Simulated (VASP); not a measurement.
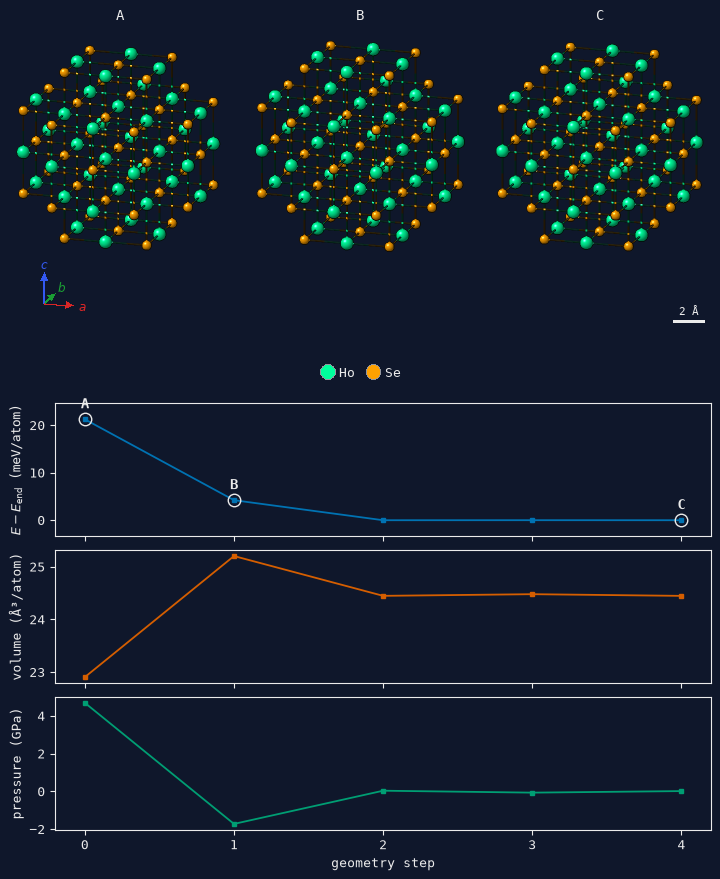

Frames of a relaxation of solid HoSe (set up in Fm-3m), marked on the history of the run. The picture is a ball-and-stick view of the conventional cell (4 times the calculation's cell), seen slightly off an axis. Lengths and directions refer to the drawn axes.

The run lets cell and atoms move.

All numbers below come from Kohn-Sham DFT of a periodic cell, PBE with rVV10, VASP PAW PBE potentials, recommended in VASP 6.6.1.

Input
```
PREC = Accurate ; ENCUT = 600
EDIFF = 1E-7 ; ISMEAR = -1
SIGMA = 0.05 ; LREAL = F
LASPH = T ; NELM = 120
ALGO = Normal ; ISIF = 3
LWAVE = F ; LCHARG = F
ISPIN = 2 ; MAGMOM = 4 0
LORBIT = 11 ; LMAXMIX = 6
GGA = PE ; LUSE_VDW = T
IVDW_NL = 2 ; BPARAM = 10.0
CPARAM = 0.0093 ; IBRION = 2
NSW = 40 ; EDIFFG = -0.005
```

Launched with:
```bash
cat potpaw_PBE.64/Ho/POTCAR potpaw_PBE.64/Se/POTCAR > POTCAR
mpirun -np 1 vasp_std > vasp.out
```

Q: What happens along the run?

A: No atom moves by more than 0.005 Å relative to the cell. Cell: a = b = c 5.680 → 5.805 Å (+2.2 %). Volume +6.7 %. Some distances before and after: Ho–Se 2.840 → 2.902 Å. The space group stays Fm-3m (No. 225). The energy falls by 21.3 meV per atom in 4 geometry steps. All forces vanish by symmetry, so only the cell relaxes. Pressure: 4.69 GPa at the start and 0.02 GPa at the end. From step 0 to 1: volume +10.0 %, energy −17.0 meV per atom. From step 1 to 4: volume −3.0 %, energy −4.2 meV per atom.

```
step  E − E(0), meV/atom  pressure, GPa  volume, Å³/atom
   0                0.00           4.69           22.906
   1              -17.04          -1.72           25.204
   2              -21.26           0.04           24.448
   3              -21.25          -0.06           24.480
   4              -21.26           0.02           24.448
```

Timing: the VASP run behind this (2 atoms in its input) took 10 min of wall time on one MPI rank of Intel Xeon 6975P-C (Granite Rapids). The host was shared with other jobs, which can slow a run.
